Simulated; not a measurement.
# MoSe$_{2}$: what the fields show

Input

```
crystal:
  lattice:
    - [1.6604805875, 0.9586789142, 7.4957535077]
    - [-1.6604805875, 0.9586789142, 7.4957535077]
    - [0.0, -1.9173578283, 7.4957535077]
  atoms:
    - { symbol: Mo, position: [0.6667793178, 0.6667793178, 0.6667793178] }
    - { symbol: Se, position: [0.4076473872, 0.4076473872, 0.4076473872] }
    - { symbol: Se, position: [0.259240295, 0.259240295, 0.259240295] }
basis:
  ecutwfc: 420
kpoints:
  mp_grid: { grid: [12, 12, 12] }
hamiltonian:
  xc: pbe
scf:
  occupations: { method: gaussian, width: 0.02 }
output:
  forces: true
  stress: true
  eigenvalues: true
  write_density: true
  write_potential: true
  elf: true
  volumetric_format: npy
relax:
  adjacent_minimum: "off"
  f_tol: 0.005
  max_steps: 80
  cell: { stress_tol: 0.05 }
```

Launched as:

```sh
dft run input.yaml --threads 2 --pin off --max-ram 5120MiB --backend cpu --events-out ev --progress --plain --runs-dir out
```

Below, planes, directions and counts refer to the conventional cell (a = 3.32 Å, b = 3.32 Å, c = 22.49 Å, α = 90.00°, β = 90.00°, γ = 120.00°).

The fields are those of the relaxed geometry.

Space group R3m; a cell that goes back to a database of computed crystals (as listed there, or changed since), not necessarily the ambient phase; computed without spin polarisation.

Method: DFT PBE, scalar-relativistic, plane waves, PAW.

The density is the valence pseudo-density of a PAW calculation; it isn't the true density close to the nuclei.

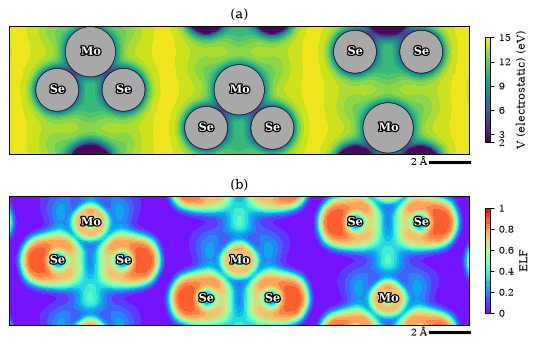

Figure 1. (a) electrostatic potential (local pseudopotential plus Hartree) felt by an electron; (b) electron localisation function on the (110) plane of the conventional cell. Grey discs cover the atomic cores in the potential map.

> Read the bonding off the picture.

Atoms in the plane: Mo and Se.
Mo–Se (2.54 Å): the ELF is about 0.50 at the midpoint.
The features right at Mo lie inside the PAW spheres, where the map follows smoothed inner orbitals and isn't to be read closely.
Outside the cores the potential energy rises away from the atoms and is highest about 2.3 Å from the nearest atoms; its zero is arbitrary.

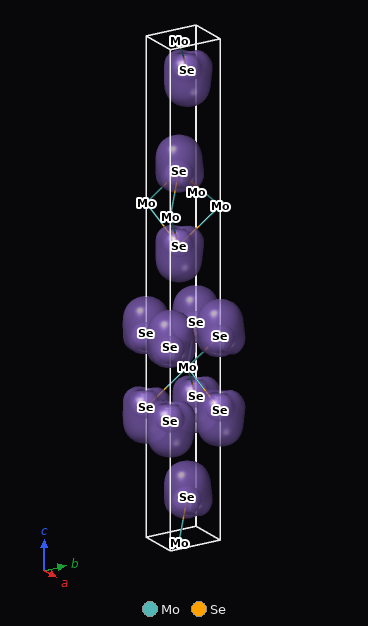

Figure 2. Isosurface of the ELF at 0.7 (purple), seen slightly off an axis. Core shells and regions of very low density are left out. Sticks mark near contacts.

> Describe the localisation domains.

The surface consists of six regions wrapped around Se (the valence shell of each), counted in one cell of 9 atoms. Any copies at cell faces, edges or corners count once.

> Metal or insulator at this level of theory?

It is gapped, with a Kohn–Sham gap of 1.4 eV at the computed k-points, an upper bound to the gap of this method.

A run of the PBE cell relaxation behind this (3 atoms in its input) took 35 s (wall time) on 2 threads of AMD EPYC 7R43 (Zen 3), with a peak memory of 0.71 GiB. The host was shared with other jobs. The program was a development build.
